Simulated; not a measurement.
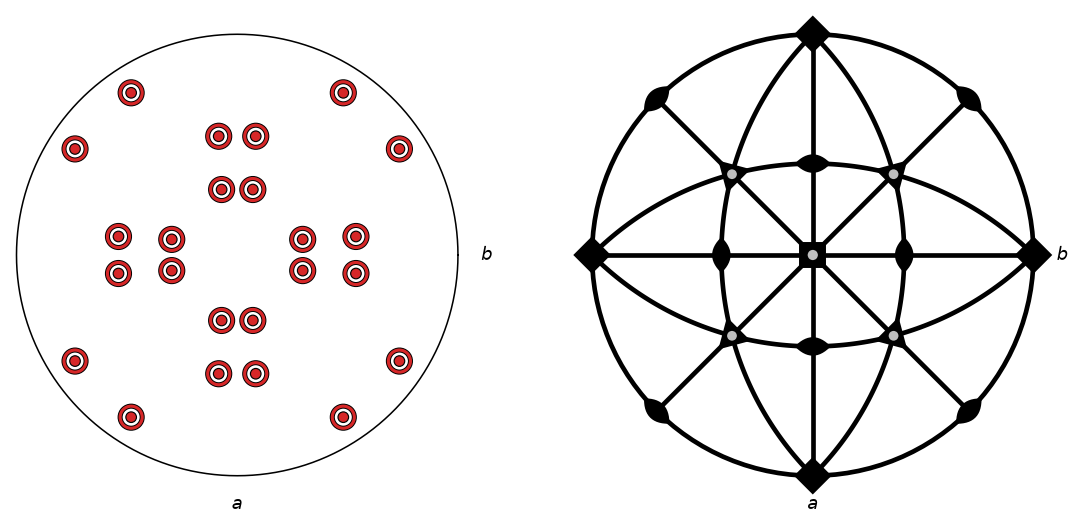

Stereographic projection: filled dots lie in the upper hemisphere, open rings in the lower; heavy lines are mirror planes (a heavy rim: a mirror in the plane of the page); lens, triangle, square and hexagon are 2-, 3-, 4- and 6-fold axes, a lens in an open square is −4, a triangle in an open hexagon −6; thin dashed diameters join the ends of axes that lie in the page; a small open circle marks inversion. The c axis points at the viewer. Left: one general form; right: the symmetry elements. Computed from the symmetry operations of a computed or model structure of composition CsCl.

Q: Which point group is this?

A: m-3m (Oh), order 48, cubic system: three fourfold axes, four threefold axes, six twofold axes, nine mirror planes, an inversion centre.

Q: Which physical properties does it allow?

A: It is centrosymmetric, so neither piezoelectric nor pyroelectric; it is not chiral.

Time and hardware: the PBEsol single point behind this (2 atoms in its input) needed 1 s of wall time on one thread (processor not recorded). The program was a development build.
